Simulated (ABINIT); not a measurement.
## Optical-spectrum calculation of CuPt (part 1 of 2)

- system: CuPt (R-3m, 2 atoms in the cell)
- method: Kohn-Sham DFT of a periodic cell, PBEsol, PseudoDojo NC SR PBEsol v0.4.1 standard, no spin polarisation (ABINIT 10.8.3)

The structure derives from a Materials Project entry.

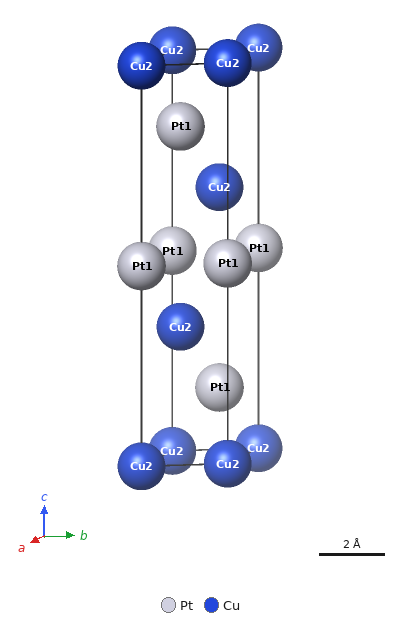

**Figure 1.** The structure as given in the input (spheres-only view of the cell 3 times as large as that of the calculation, set on its symmetry axes, seen slightly off an axis; atoms are numbered from 1 in the order of the input). An atom can appear more than once, as a periodic image.

### Input file
```
# Datasets
ndtset 3

# Pseudopotentials
pp_dirpath "./"
pseudos "Pt.upf, Cu.upf"

# Structure
acell 8.5539844539 8.5539844539 8.5539844539
rprim
     0.3009554423     0.1737567056     0.9376750125
    -0.3009554423     0.1737567056     0.9376750125
     0.0000000000    -0.3475134113     0.9376750125
ntypat 2
znucl 78 29
natom 2
typat 1 2
xred
            1/2            1/2            1/2
            0.0            0.0            0.0

# Plane-wave basis
ecut 42.0

# k points
ngkpt 16 16 16
nshiftk 1
shiftk 0.0 0.0 0.0
istwfk *1

# Exchange and correlation
ixc -116133

# Bands and occupations
occopt 7
tsmear 0.2 eV

# SCF cycle
nstep 80

# Output
iomode 3
prteig 0
prtebands 0

# Dataset 1: ground state
nband1 23
tolvrs1 1.0e-12
prtden1 1
prtwf1 0
kptopt1 1

# Dataset 2: empty bands at fixed density
iscf2 -3
getden2 1
nband2 34
nbdbuf2 4
tolwfr2 1.0e-12
nstep2 120
prtden2 0
kptopt2 1

# Dataset 3: wave functions and velocity matrix elements in the full zone
optdriver3 8
wfk_task3 "wfk_optics_fullbz"
getwfk3 2
nband3 30
kptopt3 1
prtevk3 1
inclvkb3 2
```

### File optic.abi
```
&FILES
 ddkfile_1 = 'runo_DS3_1_EVK.nc',
 ddkfile_2 = 'runo_DS3_2_EVK.nc',
 ddkfile_3 = 'runo_DS3_3_EVK.nc',
 wfkfile = 'runo_DS3_WFK.nc'
/
&PARAMETERS
 broadening = 0.005512,
 domega = 0.002,
 maxomega = 0.8,
 scissor = 0.000000,
 tolerance = 0.002
/
&COMPUTATIONS
 num_lin_comp = 2,
 lin_comp = 11,33,
 num_nonlin_comp = 0
/
```

Machine: 4 threads of Arm Neoverse V2, 24 GiB of memory available, shared host.

Command:
```bash
mpirun --bind-to none -np 4 abinit run.abi > log 2>&1
optic optic.abi > optic.log 2>&1
```

### The program's output
```
.Version 10.8.3 of ABINIT
 DATASET    1 : space group R-3 m (#166); Bravais hR (rhombohedral)
================================================================================
 Values of the parameters that define the memory need for DATASET  1.
     intxc =       0    ionmov =       0      iscf =       7    lmnmax =       8
     lnmax =       8     mgfft =      50  mpssoang =       4    mqgrid =    3001
     natom =       2  nloc_mem =       1    nspden =       1   nspinor =       1
    nsppol =       1      nsym =      12    n1xccc =    2501    ntypat =       2
    occopt =       7   xclevel =       2
       mpw =        2429          nfft =      125000          nkpt =         417
================================================================================
================================================================================

 DATASET    2 : space group R-3 m (#166); Bravais hR (rhombohedral)
================================================================================
 Values of the parameters that define the memory need for DATASET  2.
     intxc =       0    ionmov =       0      iscf =      -3    lmnmax =       8
     lnmax =       8     mgfft =      50  mpssoang =       4    mqgrid =    3001
     natom =       2  nloc_mem =       1    nspden =       1   nspinor =       1
    nsppol =       1      nsym =      12    n1xccc =    2501    ntypat =       2
    occopt =       7   xclevel =       2
       mpw =        2429          nfft =      125000          nkpt =         417
================================================================================
================================================================================

 DATASET    3 : space group R-3 m (#166); Bravais hR (rhombohedral)
================================================================================
 Values of the parameters that define the memory need for DATASET  3.
     intxc =       0    ionmov =       0      iscf =       7    lmnmax =       8
     lnmax =       8     mgfft =      50  mpssoang =       4    mqgrid =    3001
     natom =       2  nloc_mem =       1    nspden =       1   nspinor =       1
    nsppol =       1      nsym =      12    n1xccc =    2501    ntypat =       2
    occopt =       7   xclevel =       2
       mpw =        2429          nfft =      125000          nkpt =         417
================================================================================
================================================================================

--------------------------------------------------------------------------------
------------- Echo of variables that govern the present computation ------------
--------------------------------------------------------------------------------
 -outvars: echo values of preprocessed input variables --------
            acell      8.5539844539E+00  8.5539844539E+00  8.5539844539E+00 Bohr
              amu      1.95080000E+02  6.35460000E+01
             ecut      4.20000000E+01 Hartree
           getden1          0
           getden2          1
           getden3          0
           getwfk1          0
           getwfk2          0
           getwfk3          2
             iscf1          7
             iscf2         -3
             iscf3          7
                       outvar_i_n : Printing only first  50 k-points.
              ixc     -116133
           jdtset        1    2    3
                       outvar_i_n : Printing only first  50 k-points.
         kptrlatt       16    0    0      0   16    0      0    0   16
          kptrlen      8.23797816E+01
            natom           2
            nband1         23
            nband2         34
            nband3         30
           nbdbuf1          0
           nbdbuf2          4
           nbdbuf3          0
           ndtset           3
            ngfft          50      50      50
             nkpt         417
            nstep1         80
            nstep2        120
            nstep3         80
             nsym          12
           ntypat           2
                       prtocc : prtvol=0, do not print more k-points.
                       prtocc : prtvol=0, do not print more k-points.
                       prtocc : prtvol=0, do not print more k-points.
           occopt           7
        optdriver1          0
        optdriver2          0
        optdriver3          8
           prtden1          1
           prtden2          0
           prtden3          1
        prtebands           0
           prteig           0
           prtevk1          0
           prtevk2          0
           prtevk3          1
            prtwf1          0
            prtwf2          1
            prtwf3          1
            rprim      3.0095544230E-01  1.7375670560E-01  9.3767501250E-01
                      -3.0095544230E-01  1.7375670560E-01  9.3767501250E-01
                       0.0000000000E+00 -3.4751341130E-01  9.3767501250E-01
          spgroup         166
           tolvrs1     1.00000000E-12
           tolvrs2     0.00000000E+00
           tolvrs3     0.00000000E+00
           tolwfr1     0.00000000E+00
           tolwfr2     1.00000000E-12
           tolwfr3     0.00000000E+00
           tsmear      7.34986444E-03 Hartree
            typat      1  2
         wfk_task1          0
         wfk_task2          0
         wfk_task3          7
                       outvars : Printing only first  50 k-points.
           xangst      4.1878271548E-17 -2.2632890957E-10  6.3666824809E+00
                       0.0000000000E+00  0.0000000000E+00  0.0000000000E+00
            xcart      7.9138463852E-17 -4.2769965347E-10  1.2031286220E+01
                       0.0000000000E+00  0.0000000000E+00  0.0000000000E+00
             xred      5.0000000000E-01  5.0000000000E-01  5.0000000000E-01
                       0.0000000000E+00  0.0000000000E+00  0.0000000000E+00
            znucl       78.00000   29.00000

================================================================================

 chkinp: Checking input parameters for consistency, jdtset=   1.

 chkinp: Checking input parameters for consistency, jdtset=   2.

 chkinp: Checking input parameters for consistency, jdtset=   3.

================================================================================
== DATASET  1 ==================================================================

--- !DatasetInfo
iteration_state: {dtset: 1, }
dimensions: {natom: 2, nkpt: 417, mband: 23, nsppol: 1, nspinor: 1, nspden: 1, mpw: 2429, }
cutoff_energies: {ecut:  42.0, pawecutdg:  -1.0, }
electrons: {nelect:   3.70000000E+01, charge:   0.00000000E+00, occopt:   7.00000000E+00, tsmear:   7.34986444E-03, }
meta: {optdriver: 0, ionmov: 0, optcell: 0, iscf: 7, paral_kgb: 0, }
...

 Real(R)+Recip(G) space primitive vectors, cartesian coordinates (Bohr,Bohr^-1):
 R(1)=  2.5743682  1.4863122  8.0208575  G(1)=  0.1942224  0.1121344  0.0415583
 R(2)= -2.5743682  1.4863122  8.0208575  G(2)= -0.1942224  0.1121344  0.0415583
 R(3)=  0.0000000 -2.9726243  8.0208575  G(3)=  0.0000000 -0.2242687  0.0415583
 Unit cell volume ucvol=  1.8414195E+02 bohr^3
 Angles (23,13,12)=  3.50299965E+01  3.50299965E+01  3.50299965E+01 degrees

 getcut: wavevector=  0.0000  0.0000  0.0000  ngfft=  50  50  50
         ecut(hartree)=     42.000   => boxcut(ratio)=   2.00509

--- Pseudopotential description ------------------------------------------------
- pspini: atom type   1  psp file is ./Pt.upf
  78.00000  18.00000  180301                  znucl, zion, pspdat
12 -116133 3 -1 1358                          pspcod,pspxc,lmax,lloc,mmax
     nproj     2     2     2     2

- pspini: atom type   2  psp file is ./Cu.upf
  29.00000  19.00000  180301                  znucl, zion, pspdat
12 -116133 2 -1 1492                          pspcod,pspxc,lmax,lloc,mmax
     nproj     2     2     2     0

   1.78246481E+03                                ecore*ucvol(ha*bohr**3)
--------------------------------------------------------------------------------

================================================================================

--- !BeginCycle
iteration_state: {dtset: 1, }
solver: {iscf: 7, nstep: 80, nline: 4, wfoptalg: 0, }
tolerances: {tolvrs: 1.00E-12, }
...

     iter   Etot(hartree)      deltaE(h)  residm     vres2
 ETOT  1  -318.05004659320    -3.181E+02 1.090E+00 1.940E+04
 ETOT  2  -316.18227332823     1.868E+00 3.583E-01 8.304E+04
 ETOT  3  -319.54721755450    -3.365E+00 2.988E-01 7.486E+03
 ETOT  4  -319.79726631248    -2.500E-01 1.926E-01 4.700E+03
 ETOT  5  -319.91451184043    -1.172E-01 7.008E-02 2.251E+03
 ETOT  6  -319.99382332276    -7.931E-02 2.545E-02 6.464E+02
 ETOT  7  -320.02078313105    -2.696E-02 4.939E-02 9.751E+01
 ETOT  8  -320.02546414149    -4.681E-03 7.232E-03 7.440E+00
 ETOT  9  -320.02580015132    -3.360E-04 5.438E-03 1.651E+00
 ETOT 10  -320.02588904895    -8.890E-05 1.315E-02 2.448E-02
 ETOT 11  -320.02589042734    -1.378E-06 6.787E-03 2.214E-04
 ETOT 12  -320.02589043887    -1.153E-08 5.002E-03 1.098E-06
 ETOT 13  -320.02589043894    -6.975E-11 6.146E-03 4.020E-09
 ETOT 14  -320.02589043894    -1.535E-12 2.501E-03 8.543E-09
 ETOT 15  -320.02589043894     0.000E+00 3.142E-03 4.009E-11
 ETOT 16  -320.02589043894    -9.095E-13 1.372E-03 3.736E-13

 At SCF step   16       vres2   =  3.74E-13 < tolvrs=  1.00E-12 =>converged.

 Cartesian components of stress tensor (hartree/bohr^3)
  sigma(1 1)=  1.88668481E-04  sigma(3 2)=  1.87541839E-12
  sigma(2 2)=  1.88668477E-04  sigma(3 1)=  0.00000000E+00
  sigma(3 3)=  1.39215166E-04  sigma(2 1)=  0.00000000E+00
```

Time and hardware: the ABINIT run behind this (2 atoms in its input) needed 16 min of wall time on 4 MPI ranks of Arm Neoverse V2. The machine was shared with other jobs.
